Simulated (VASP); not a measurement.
# A series of single points on La

System: La (Fm-3m, 1 atom in the cell).
Method: Kohn-Sham DFT of a periodic cell, PBE, VASP PAW PBE potentials, recommended, no spin polarisation (VASP 6.6.1).

The 7 runs differ only in the geometry, by an even scaling of the cell at fixed fractional positions. The structure derives from an entry of the Crystallography Open Database.

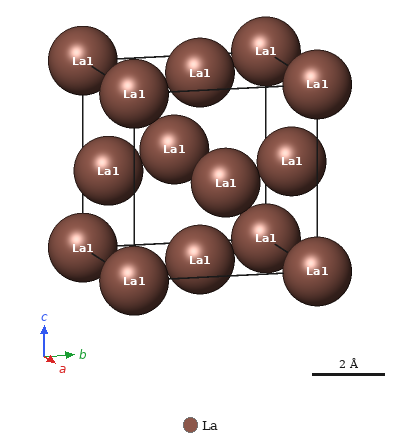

Figure 1. The structure of run 4 (spheres-only view of the cell 4 times as large as that of the calculation, set on its symmetry axes, seen slightly off an axis; atoms are numbered from 1 in the order of the input).

**INCAR of run 4**
```
SYSTEM = La
  PREC = Accurate
  ENCUT = 520
  EDIFF = 1E-7
  ISMEAR = -1
  SIGMA = 0.05
  LREAL = .False.
  LASPH = .True.
  NELM = 100
  ALGO = Normal
  ISIF = 2
  LWAVE = .False.
  LCHARG = .False.
  GGA = PE
  NBANDS = 12
```

**KPOINTS of run 4**
```
regular mesh
0
Gamma
  9 9 9
  0 0 0
```

**POSCAR of run 4**
```
La
1.0
    0.0000000000      2.6455000000      2.6455000000
    2.6455000000      0.0000000000      2.6455000000
    2.6455000000      2.6455000000      0.0000000000
La
1
Direct
    0.0000000000      0.0000000000      0.0000000000
```

Command:
```bash
cat potpaw_PBE.64/La/POTCAR > POTCAR
mpirun -np 1 vasp_std > vasp.out
```

Lattice vectors (Å) and fractional positions of run 4:
```
   0.000000    2.645500    2.645500
   2.645500    0.000000    2.645500
   2.645500    2.645500    0.000000
La  0.000000  0.000000  0.000000
```

Run 6 has the same physical settings and fractional positions; its lattice vectors (Å) are:
```
   0.000000    2.680313    2.680313
   2.680313    0.000000    2.680313
   2.680313    2.680313    0.000000
```

**Results, with one run withheld**

| run | volume per atom (Å³) | free energy per atom, from the lowest run given (meV) | pressure (GPa) |
| --- | --- | --- | --- |
| 1 | 34.808 | 9.00 | 1.35 |
| 2 | 35.549 | 3.89 | 0.84 |
| 3 | 36.289 | 0.95 | 0.39 |
| 4 | 37.030 | 0.00 | −0.02 |
| 5 | 37.771 | 0.95 | −0.43 |
| 6 | 38.511 | ? | ? |
| 7 | 39.252 | 8.45 | −1.23 |

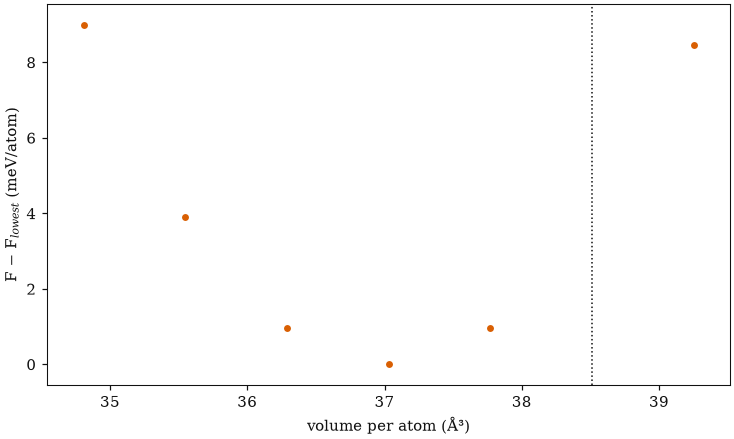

Figure 2. Free energy per atom of the runs given; the dotted line marks run 6.

Fit the runs given and predict run 6.

A cubic polynomial in V^(−2/3) (the Birch–Murnaghan form), fitted to the 6 runs given, misses them by at most 0.02 meV per atom. With x = V^(−2/3) − 0.09049 Å⁻², it reads F = 0.12243 + 613.8 x + 6.5928e+05 x² − 1.0926e+07 x³ (meV per atom). At run 6 it gives 3.82 meV per atom, and the run itself gives 3.77. The slope of the fit gives a pressure −dF/dV of −0.81 GPa there, and the run prints −0.83 GPa. The fit has its minimum at 37.019 Å³ per atom, where V d²F/dV² gives 21 GPa: the bulk modulus at this level, since symmetry fixes the shape and the positions.

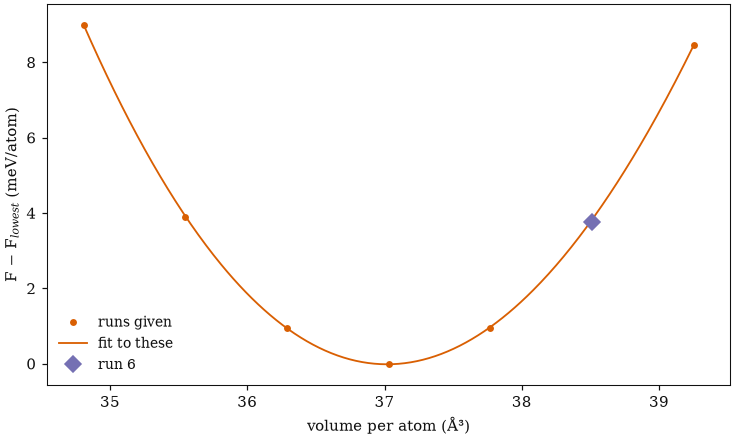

Figure 3. The fit and the withheld run.

**OSZICAR and lines of OUTCAR (run 6)**
```
N       E                     dE             d eps       ncg     rms          rms(c)
DAV:   1     0.970517856472E+02    0.97052E+02   -0.37153E+03   856   0.114E+03
DAV:   2     0.168652103232E+01   -0.95365E+02   -0.91612E+02  1080   0.180E+02
DAV:   3    -0.454965063493E+01   -0.62362E+01   -0.59953E+01  1092   0.797E+01
DAV:   4    -0.486825249248E+01   -0.31860E+00   -0.31664E+00  1632   0.119E+01
DAV:   5    -0.488018074669E+01   -0.11928E-01   -0.11859E-01  1508   0.210E+00    0.201E+00
DAV:   6    -0.487148948437E+01    0.86913E-02   -0.92428E-03  1536   0.776E-01    0.122E+00
DAV:   7    -0.487238956160E+01   -0.90008E-03   -0.44112E-02  1104   0.159E+00    0.194E-01
DAV:   8    -0.487168352497E+01    0.70604E-03   -0.16426E-03  1652   0.419E-01    0.235E-01
DAV:   9    -0.487596398569E+01   -0.42805E-02   -0.16506E-02  1368   0.906E-01    0.172E-01
DAV:  10    -0.487624571384E+01   -0.28173E-03   -0.73166E-04  1544   0.200E-01    0.136E-01
DAV:  11    -0.487631713752E+01   -0.71424E-04   -0.79328E-05  1532   0.723E-02    0.111E-01
DAV:  12    -0.487631975037E+01   -0.26129E-05   -0.22837E-05  1632   0.553E-02    0.782E-02
DAV:  13    -0.487632417213E+01   -0.44218E-05   -0.10523E-04  1648   0.121E-01    0.827E-03
DAV:  14    -0.487632386579E+01    0.30634E-06   -0.59118E-07  1192   0.705E-03    0.572E-03
DAV:  15    -0.487632365997E+01    0.20582E-06   -0.63693E-07  1624   0.882E-03    0.718E-04
DAV:  16    -0.487632361636E+01    0.43608E-07   -0.29172E-08   964   0.191E-03
   1 F= -.48763236E+01 E0= -.48664953E+01  d E =-.196566E-01
[... from OUTCAR:]
  free energy    TOTEN  =        -4.87632362 eV
  energy without entropy =       -4.85666700  energy(sigma->0) =       -4.86649531
 E-fermi :   7.5237     XC(G=0):  -9.4149     alpha+bet :-14.7492
  free  energy   TOTEN  =        -4.8763236164 eV
  energy  without entropy=       -4.8566669993  energy(sigma->0) =       -4.86649531
```

Wall-clock times: PBE equation of state (6 runs), 15 to 24 s each; PBE single point, 19 s. They ran on one MPI rank of Intel Xeon Platinum 8559C (Emerald Rapids). Each time covers all that its run computed. The hosts were shared, so the times are rough.
